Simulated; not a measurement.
**Zn2SeS: 6 runs along one coordinate**

System: Zn2SeS (R3m, 4 atoms in the cell).
Method: Kohn-Sham DFT of a periodic cell, r2SCAN, built-in PAW, no spin polarisation.

The 6 runs differ only in the geometry, by an even scaling of the cell at fixed fractional positions. The structure derives from a Materials Project entry.

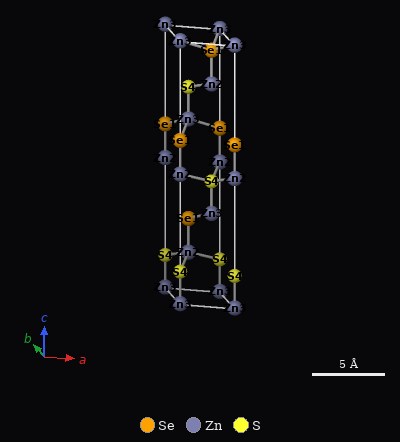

Figure 1. The structure of run 4 (ball-and-stick view of the cell 3 times as large as that of the calculation, set on its symmetry axes, seen at an oblique angle; atoms are numbered from 1 in the order of the input). An atom can appear more than once, as a periodic image.

**Input of run 4**
```yaml
crystal:
  lattice:
    - [1.9666887508, 1.1354682796, 6.4259302378]
    - [-1.9666887508, 1.1354682796, 6.4259302378]
    - [0.0, -2.2709365594, 6.4259302378]
  atoms:
    - { symbol: Se, position: [0.62452694, 0.62452694, 0.62452694] }
    - { symbol: Zn, position: [0.49637739, 0.49637739, 0.49637739] }
    - { symbol: Zn, position: [0.00374386, 0.00374386, 0.00374386] }
    - { symbol: S, position: [0.12535081, 0.12535081, 0.12535081] }
hamiltonian:
  xc: r2scan
  pseudopotentials: { kind: paw }
kpoints:
  mp_grid: { grid: [8, 8, 8] }
scf:
  occupations: { method: fermi_dirac, width: 0.05 }
output:
  forces: true
  stress: true
  eigenvalues: true
```

Command:
```bash
dft run input.yaml --threads 2 --pin off --max-ram 5632MiB --backend cpu --events-out ev --progress --plain --runs-dir out
```

Lattice vectors (Å) and fractional positions of run 4:
```
   1.966689    1.135468    6.425930
  -1.966689    1.135468    6.425930
   0.000000   -2.270937    6.425930
Se  0.624527  0.624527  0.624527
Zn  0.496377  0.496377  0.496377
Zn  0.003744  0.003744  0.003744
S   0.125351  0.125351  0.125351
```

Run 3 differs from it as follows:
```diff
-    - [1.9666887508, 1.1354682796, 6.4259302378]
-    - [-1.9666887508, 1.1354682796, 6.4259302378]
-    - [0.0, -2.2709365594, 6.4259302378]
+    - [1.9406368256, 1.1204271936, 6.3408085563]
+    - [-1.9406368256, 1.1204271936, 6.3408085563]
+    - [0.0, -2.2408543874, 6.3408085563]
```

**Results, with one run withheld**

| run | volume per atom (Å³) | free energy per atom, from the lowest run given (meV) | pressure (GPa) | gap on the mesh (eV) |
| --- | --- | --- | --- | --- |
| 1 | 19.837 | 17.73 | 5.14 | 2.30 |
| 2 | 20.259 | 6.72 | 3.25 | 2.21 |
| 3 | 20.681 | ? | ? | ? |
| 4 | 21.525 | 0.00 | −1.31 | 1.96 |
| 5 | 21.947 | 5.09 | −2.53 | 1.88 |
| 6 | 22.369 | 13.23 | −3.63 | 1.80 |

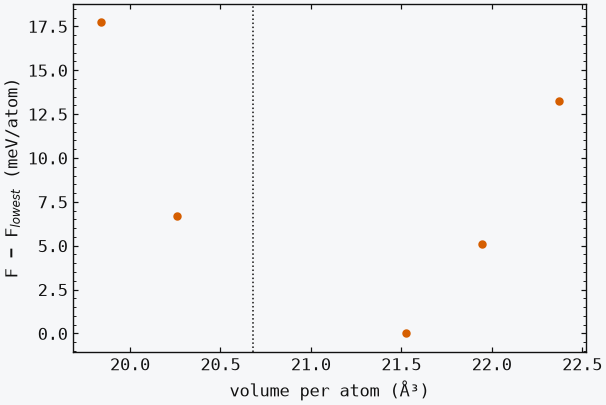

Figure 2. Free energy per atom of the runs given; the dotted line marks run 3.

What should run 3 give?

A cubic polynomial in V^(−2/3) (the Birch–Murnaghan form), fitted to the 5 runs given, misses them by under 0.01 meV per atom. With x = V^(−2/3) − 0.13076 Å⁻², it reads F = −1.6805 − 157.05 x + 6.1906e+05 x² + 9.1294e+05 x³ (meV per atom). At run 3 it gives 0.41 meV per atom, and the run itself gives 0.41. The slope of the fit gives a pressure −dF/dV of 1.57 GPa there, and the run prints 1.57 GPa. The fit has its minimum at 21.118 Å³ per atom, where V d²F/dV² gives 71.6 GPa. Cell shape and fractional positions are held, so this is the stiffness under even scaling; the relaxed bulk modulus wasn't computed. The gap on the mesh goes, without turning, from 2.30 eV in run 1 to 1.80 eV in run 6; run 3 has 2.13 eV. These are gaps of this functional on this mesh, which can miss the band edges; they aren't the measured gap.

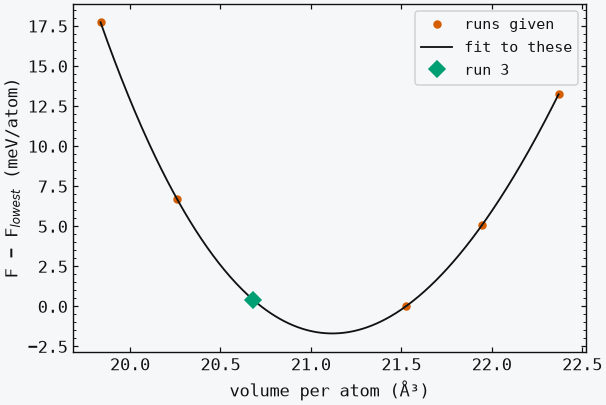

Figure 3. The fit and the withheld run.

**Output, shortened to warnings, some set-up lines, iterations and results (run 3)**
```
Basis set: ecut = 500 eV, 2123 PW (Γ), FFT grids on a1−a3, a2−a3, a3, exchange–correlation on 120×120×200 points (64 copies of the dense FFT grid, shifted against one another)
Symmetry: 6 space group operations
k-points: 65 of 512 (time reversal used)
Initial density: superposition of atomic densities (neutral atoms: chi_scale 0, normalization atom), corrected by the library's trained network
[...]
SCF iter   1: F=—  HF=-13038.894247 eV  |F-HF|=—  |Δ(HF+E_count)|=         —  Δρ=1.49e-2  dr2=9.06e-2  dr2_τ=1.31e-2  ethr=1.77e-3  ⟨swp⟩=6.0  Hψ=8577  notcnv=0
SCF iter   2: F=—  HF=-13038.892984 eV  |F-HF|=—  |Δ(HF+E_count)|=   1.26e-3  Δρ=2.16e-3  dr2=3.26e-3  dr2_τ=4.61e-4  ethr=1.97e-4  ⟨swp⟩=2.2  Hψ=3663  notcnv=0  defer=63
SCF iter   3: F=—  HF=-13038.890134 eV  |F-HF|=—  |Δ(HF+E_count)|=   2.85e-3  Δρ=3.15e-3  dr2=4.12e-3  dr2_τ=2.50e-5  ethr=7.09e-6  ⟨swp⟩=2.0  Hψ=3053  notcnv=0  defer=63
SCF iter   4: F=—  HF=-13038.889758 eV  |F-HF|=—  |Δ(HF+E_count)|=   3.76e-4  Δρ=8.50e-4  dr2=3.95e-4  dr2_τ=6.63e-6  ethr=7.09e-6  ⟨swp⟩=2.0  Hψ=3251  notcnv=0  defer=63
SCF iter   5: F=—  HF=-13038.889716 eV  |F-HF|=—  |Δ(HF+E_count)|=   4.20e-5  Δρ=1.81e-4  dr2=2.60e-5  dr2_τ=7.78e-7  ethr=8.59e-7  ⟨swp⟩=2.0  Hψ=3252  notcnv=0  defer=63
SCF iter   6: F=—  HF=-13038.889730 eV  |F-HF|=—  |Δ(HF+E_count)|=   1.46e-5  Δρ=9.76e-5  dr2=7.32e-6  dr2_τ=1.52e-7  ethr=5.65e-8  ⟨swp⟩=2.0  Hψ=2773  notcnv=0  defer=63
SCF iter   7: F=—  HF=-13038.889730 eV  |F-HF|=—  |Δ(HF+E_count)|=   4.70e-7  Δρ=4.39e-5  dr2=1.52e-6  dr2_τ=2.53e-8  ethr=1.59e-8  ⟨swp⟩=2.0  Hψ=2797  notcnv=0  defer=63
SCF iter   8: F=—  HF=-13038.889730 eV  |F-HF|=—  |Δ(HF+E_count)|=   2.34e-7  Δρ=1.32e-5  dr2=1.57e-7  dr2_τ=3.01e-9  ethr=3.31e-9  ⟨swp⟩=2.0  Hψ=2809  notcnv=0  defer=63
SCF iter   9: F=-13038.889730 eV  HF=-13038.889730 eV  |F-HF|=6.69e-9  |Δ(HF+E_count)|=   1.72e-7  Δρ=5.85e-6  dr2=2.30e-8  dr2_τ=2.11e-10  ethr=2.17e-10  ⟨swp⟩=9.1  Hψ=8452  …
SCF 1 converged in 9 iterations: F = -13038.889730 eV  dr2 = 2.30e-8
SCF converged after 9 iterations
Free energy (F): -13038.889730 eV
Harris-Foulkes:  -13038.889730 eV  (|F-HF|=6.69e-9)
Internal energy: -13038.889730 eV  (E = F + TS)
E sigma→0 (E₀):  -13038.889730 eV
Fermi energy:    7.646998 eV
--- Per-component energies (eV) ---
  E_band       = -390.399948
  E_kinetic    = 488.145433
  E_local      = -6621.673566  (includes V_loc(G=0)·N_el)
  E_nonlocal   = 669.046031
  E_hartree    = 2992.991832
  E_xc         = -438.673619
  E_vxc        = -308.422061  (∫ρ·V_xc dr)
  E_paw        = -6234.731273  (= ΣΔE_a)
  E_vpaw       = -618.926955  (= ΣTr[D̂ρ^β])
  E_aug_tail   = -0.000295  (compensation charges beyond the density's cutoff)
  E_vtau       = 15.443586  (kinetic-family band-sum trace: ∫τ·v_τ [+ j·A + Jᵃ·Aᵃ] dr)
  E_ewald      = -3891.754497
  E_core_change = -2.239774  (= ΣΔE_core)
  E_smearing   = -0.000000  (= −TS)
  E_closure    = -0.000000  (closes the sum)
  Σ components = -13038.889730   (vs F -13038.889730, Δ=0.00e0)
--- Forces (eV/Å), atoms counted from 1 ---
  atom   1  Se    -0.00000000     0.00000000    -0.03522220
  atom   2  Zn     0.00000000     0.00000000    -0.00581263
  atom   3  Zn     0.00000000    -0.00000000     0.00942880
  atom   4  S     -0.00000000    -0.00000000     0.03159932
  max |Σ_I F_I| component: 6.72e-6 eV/Å
--- Stress (GPa, compression-positive) ---
        1.550918       0.000000       0.000000
        0.000000       1.550918      -0.000000
        0.000000      -0.000000       1.597758
  P = ⅓ Tr σ = 1.5665 GPa (15.665 kbar)
```

Timing: 6 timed runs behind this (r2SCAN single point; inputs of 4 atoms) took 14 to 18 s of wall time each (median 17 s), on 2 threads of AMD EPYC 7R43 (Zen 3). The hosts were shared, so the times are rough. The program was a development build.
